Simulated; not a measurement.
Consider AlPt3.

```yaml
crystal:
  lattice:
    - [3.87747, 0.00000, 0.00000]
    - [0.00000, 3.87747, 0.00000]
    - [0.00000, 0.00000, 3.87747]
  atoms:
    - { symbol: Al, position: [0.00000, 0.00000, 0.00000] }
    - { symbol: Pt, position: [0.00000, 0.50000, 0.50000] }
    - { symbol: Pt, position: [0.50000, 0.50000, 0.00000] }
    - { symbol: Pt, position: [0.50000, 0.00000, 0.50000] }
```

Space group Pm-3m; a cell that goes back to a database of computed crystals (as listed there, or changed since), not necessarily the ambient phase; computed without spin polarisation.

These are results of DFT PBE+D3(BJ), scalar-relativistic, plane waves, PAW, not measurements.

> Predict the valence pseudo-density and electron localisation function between the atoms.

Pt–Pt (2.74 Å): ρ is about 0.41 e/Å³ halfway; the ELF is about 0.30 at the midpoint; no localised pair shows between them.
Al–Pt (2.74 Å): ρ at the midpoint is about 0.31 e/Å³; the ELF is about 0.40 at the midpoint.

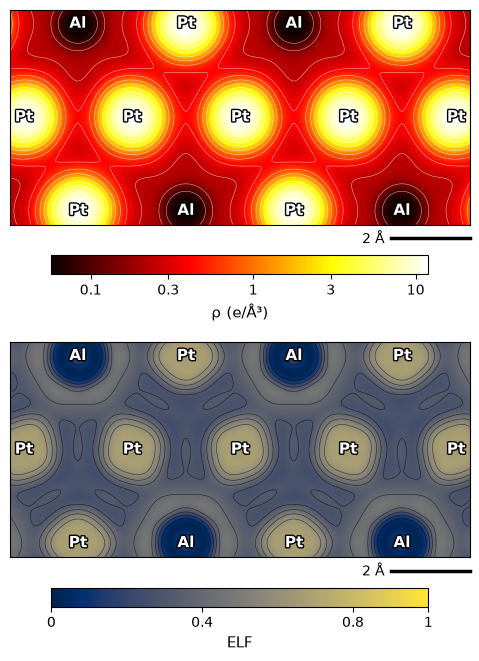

Computed valence pseudo-density and electron localisation function on the (111) plane of the conventional cell, in this order. 

Timing: the PBE+D3(BJ) cell relaxation behind this (4 atoms in its input) needed 2.2 min of wall time on one thread of AMD EPYC (Zen 3), with a peak memory of 0.45 GiB. Command: `dft run input.yaml --threads 1 --pin off --max-ram 2560MiB --backend cpu --events-out ev --progress --plain --runs-dir out`. The host was shared with other jobs. The program was a development build.
